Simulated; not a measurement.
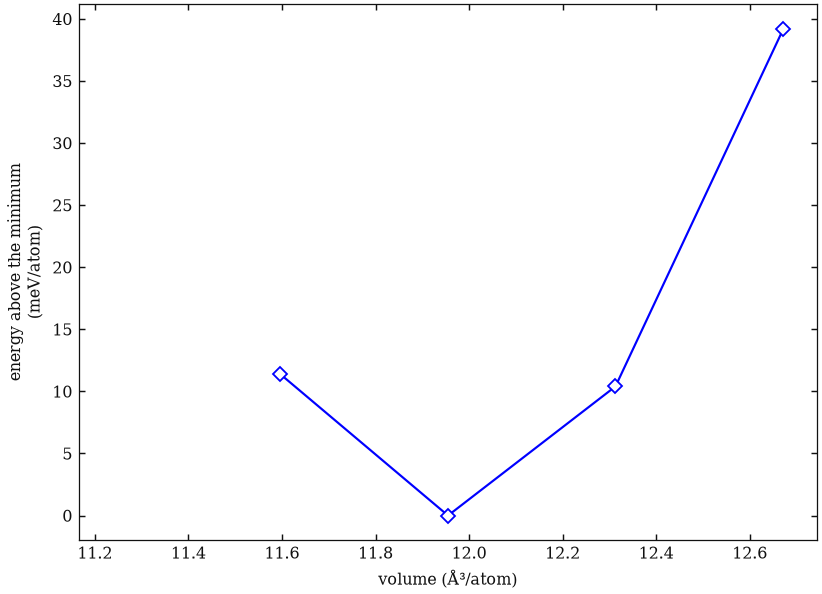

Plotted: energy above the minimum against volume for Mo₂N, space group R-3m (No. 166).

Cell as given: a = 5.261 Å, b = 5.261 Å, c = 5.261 Å, α = 31.78°, β = 31.78°, γ = 31.78°; 3 atoms.

Calculation: third-order Birch-Murnaghan fit to density functional energies at scaled volumes of the given relaxed cell, shape and atoms relaxed at each volume (as far as symmetry leaves them free); energies count from the fitted minimum; plane waves with PAW datasets, Γ-centred k mesh. Level: r2SCAN, no spin polarisation.

- wave cutoff: 500 eV
- k mesh: 18×18×18
- occupations: Gaussian
- smearing width: 0.1 eV

The point at volume 11.237 Å³/atom is left out of the plot. What does the calculation give there?

```csv
volume (Å³/atom),energy above the minimum (meV/atom)
11.237,48.5
```

Keep in mind: no spin polarisation, a magnetic state may lie lower.

Timing: 5 of the runs behind this (inputs of 3 atoms) needed 2.7 to 4.1 min of wall time each (median 3.4 min), on one thread of Intel Xeon Platinum 8259CL (Skylake/Cascade Lake). The hosts were shared, and the program was a development build.
